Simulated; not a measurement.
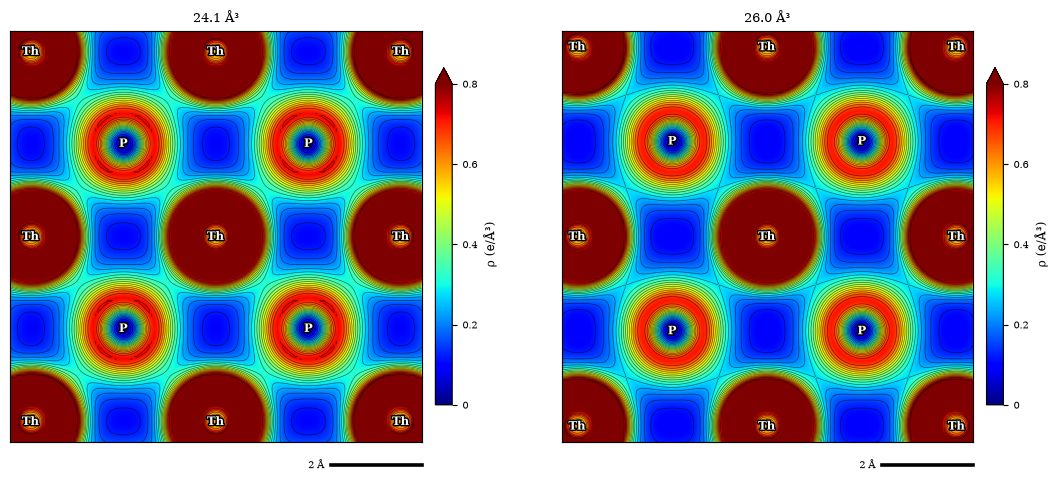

ThP. The valence charge density (pseudo) of cells scaled evenly to different volumes (given per atom above each panel), on the (011) plane of each (indices in the axes of the cell below), at one length scale and on one colour scale.

Computed without spin polarisation.

All numbers below come from DFT, PBE, PAW with the program's default frozen-core files, scalar-relativistic.

The density is the valence pseudo-density of a PAW calculation; it isn't the true density close to the nuclei.

The largest cell:

```xyz
2
Lattice="0.0000 2.9613 2.9613 2.9613 0.0000 2.9613 2.9613 2.9613 0.0000" Properties=species:S:1:pos:R:3 pbc="T T T"
Th    0.0000    0.0000    0.0000
P     2.9613    2.9613    2.9613
```

| volume (Å³/atom) | Th–P contact in the plane (Å) | ρ at its midpoint (e/Å³) | pressure (GPa) | 
| --- | --- | --- | --- |
| 24.11 | 2.889 | 0.315 | 5.0 | 
| 24.73 | 2.914 | ? | ? | 
| 25.97 | 2.961 | 0.281 | −3.5 | 

### Estimate the missing row, and compare with the calculation.

Over the known rows ln ρ falls by 1.59 per Å of Th–P distance (the line through the two), which gives 0.303 e/Å³ at 2.914 Å; the calculation gives 0.303 e/Å³. For the pressure, a straight line in volume between the neighbouring rows gives 2.2 GPa; the calculation gives 1.8, lower because pressure rises ever faster on compression.

Timing: 3 timed runs behind this (inputs of 2 atoms) needed 4.6 to 13 s of wall time each, on one thread of Intel Xeon Platinum 8488C (Sapphire Rapids). Launch command: `dft run input.yaml --threads 1 --pin off --max-ram 2048MiB --backend cpu --events-out ev --progress --plain --runs-dir out`. The hosts were shared, so the times are rough. The program was a development build.
